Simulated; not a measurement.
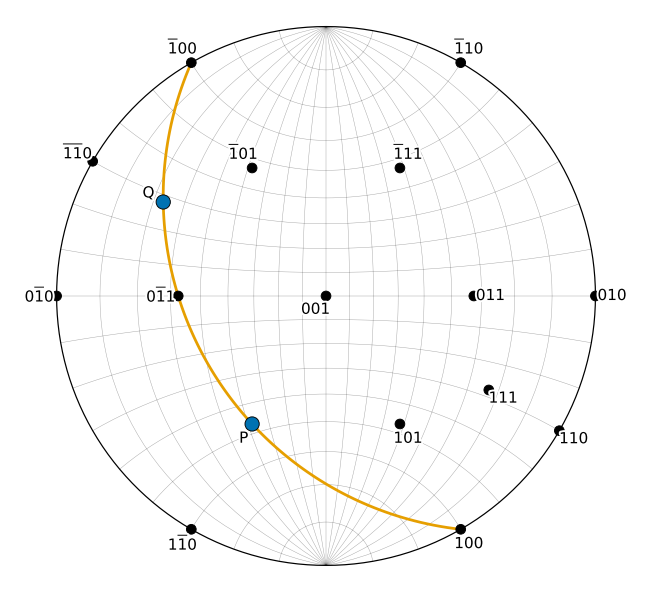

Crystal: PtSe2, a calculation's input that goes back to an entry of the Crystallography Open Database (an earlier step may have relaxed or displaced it). Stereographic projection of plane normals (upper hemisphere) centred on (0 0 1). All values are computed from the atomic coordinates in the standard setting (tolerance 0.002 Å).

a = 3.724 Å, b = 3.724 Å, c = 5.062 Å, α = 90.00°, β = 90.00°, γ = 120.00°.

Question: Index the poles marked P, Q.

Answer: P is (1 −1 1), in four indices (1 −1 0 1), 57.5° from the centre; Q is (−1 −1 1), in four indices (−1 −1 2 1), 69.8° from the centre.

Question: Which zone does the coloured great circle trace?

Answer: The zone [0 1 1]: its poles satisfy k + l = 0.

Question: What is the angle between the normals of (−1 0 1) and (1 1 0), and what are their d_hkl = 1/|g|?

Answer: 136.9°; d = 2.720 Å and 1.862 Å.

The run behind this (3 atoms in its input) needed 1.9 min (wall time) on one thread (processor not recorded). The program was a development build.
